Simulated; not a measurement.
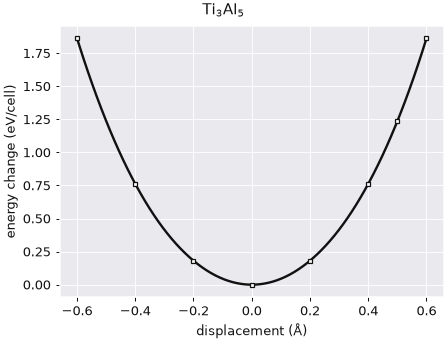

The picture above shows the energy change against displacement for Ti₃Al₅, space group Pmmm (No. 47).

The given structure:
```
CELL_PARAMETERS angstrom
3.90163 0.00000 0.00000
0.00000 4.02272 0.00000
0.00000 0.00000 8.07057
ATOMIC_POSITIONS crystal
Ti 0.00000 0.50000 0.26487
Ti 0.00000 0.50000 0.73513
Ti 0.50000 0.50000 0.00000
Al 0.00000 0.00000 0.00000
Al 0.00000 0.00000 0.50000
Al 0.50000 0.50000 0.50000
Al 0.50000 0.00000 0.24233
Al 0.50000 0.00000 0.75767
```

Computed with an electronic-structure code: one atom of a crystal moved along a line, all else fixed, by plane-wave density functional theory with PAW datasets, free energies less that of the undisturbed cell, pressure positive in compression; scalar-relativistic. Level: r2SCAN, no spin polarisation.

```tsv
setting	value
wave cutoff	500 eV
k mesh	10×10×6
occupations	Gaussian
smearing width	0.15 eV
k shift	(0, 0, 0) (mesh steps)
start	relaxed
moved atom	5
direction	(0, -0.7274, -0.6862) (Cartesian unit vector)
```

The points at displacement −0.4, 0.2 and 0.6 follow from computed ones by symmetry.

From this curve and the settings, what does the calculation give for the force along the direction (sum over moved atoms) and pressure at the same points?

The force along the direction (sum over moved atoms) falls from 7.1 eV/Å at displacement −0.6 Å to −7.1 eV/Å at 0.6 Å, and changes sign near 0.0 Å. The pressure goes from 4.909 GPa at displacement −0.6 Å to 4.909 GPa at 0.6 Å, not monotonically, with a low of 0.006 GPa at 0.0 Å.

| displacement (Å) | force along the direction (sum over moved atoms) (eV/Å) | pressure (GPa) |
| --- | --- | --- |
| −0.6 | 7.1 | 4.909 |
| −0.4 | 4.1 | 2.170 |
| −0.2 | 1.8 | 0.543 |
| 0.0 | 0.0 | 0.006 |
| 0.2 | −1.8 | 0.543 |
| 0.4 | −4.1 | 2.170 |
| 0.5 | −5.5 | 3.402 |
| 0.6 | −7.1 | 4.909 |

Time and hardware: 5 of the runs behind this (r2SCAN single point; inputs of 8 atoms) took 40 to 92 s of wall time each (median 80 s), on 2 threads of Intel Xeon Platinum 8259CL (Skylake/Cascade Lake). Launch command: `dft run input.yaml --threads 2 --pin off --max-ram 5120MiB --backend cpu --events-out ev --progress --plain --runs-dir out`. The hosts were shared with other jobs. The program was a development build.
